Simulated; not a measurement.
Read the following structure.

```
Mo
1.0
     2.74234    0.00000    0.00000
    -1.37117    2.37493    0.00000
     0.00000    0.00000    2.49207
Mo
1
Direct
  0.00000 0.00000 0.00000
```

Interpret the file: composition, symmetry and coordination.

Answer. The element is molybdenum. The symmetry is that of P6/mmm (No. 191), on a primitive hexagonal lattice. Among the common structure types it is simple hexagonal. The cell holds one atom. Counting atoms within bonding range gives coordination numbers of Mo 8.

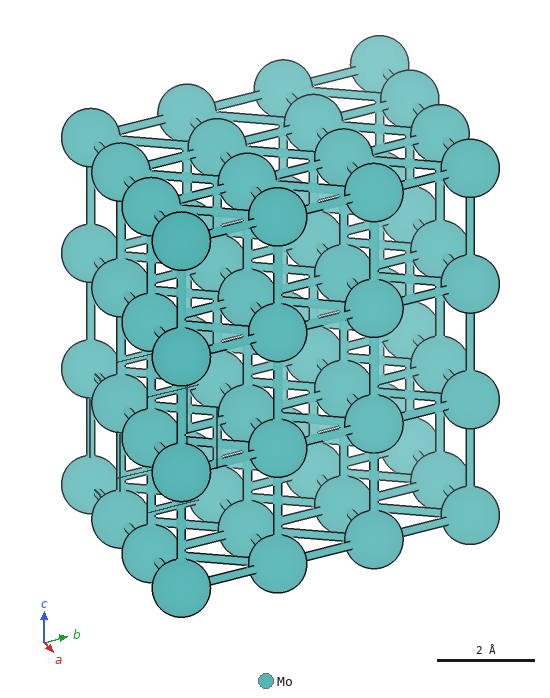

A ball-and-stick rendering, viewed slightly off an axis. 3×3×3 cells are drawn; the solid outline is the conventional unit cell. Colours: molybdenum teal.

Its origin is a structure listed in the Materials Project. The structure drawn was relaxed with DFT PBEsol, scalar-relativistic, plane waves, PAW.

Timing: a run of the PBEsol cell relaxation behind this took 16 s on 4 threads of Intel Xeon at 2.5 GHz (Skylake/Cascade Lake), with a peak memory of 0.41 GiB. The host was shared with other jobs. The program was a development build.
